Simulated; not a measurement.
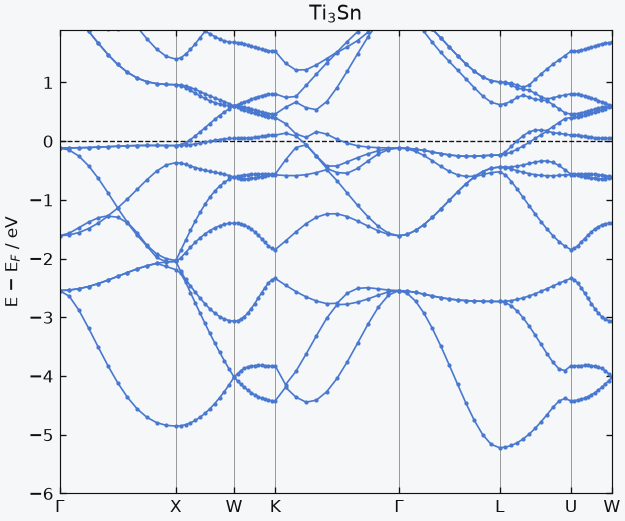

What does this figure show?

Band structure of Ti₃Sn, space group Fm-3m, 4 atoms in the primitive cell (cubic a = 6.610 Å). Method: r2SCAN, all-electron LAPW, no spin polarisation, no spin-orbit coupling, 7×7×7 k mesh, Fermi-Dirac smearing of 0.05 eV. Energies are counted from the Fermi level. The path runs straight from each named point to the next.

A metal: bands cross the Fermi level along this path. At L the nearest levels lie 0.24 eV below and 0.62 eV above the Fermi level.

Spin-orbit coupling is left out, which matters for Sn. With so many states at the Fermi level a magnetic or distorted state may lie lower. Most measured crystals of this composition in the Crystallography Open Database have another space group (No. 194). Bands are joined in order of energy, so crossings between the computed points show as kinks or gaps.

Time and hardware: the r2SCAN band structure behind this (4 atoms in its input) took 16 s of wall time on 2 threads of Arm Neoverse V2, with a peak memory of 0.45 GiB. The host was shared, and the program was a development build.
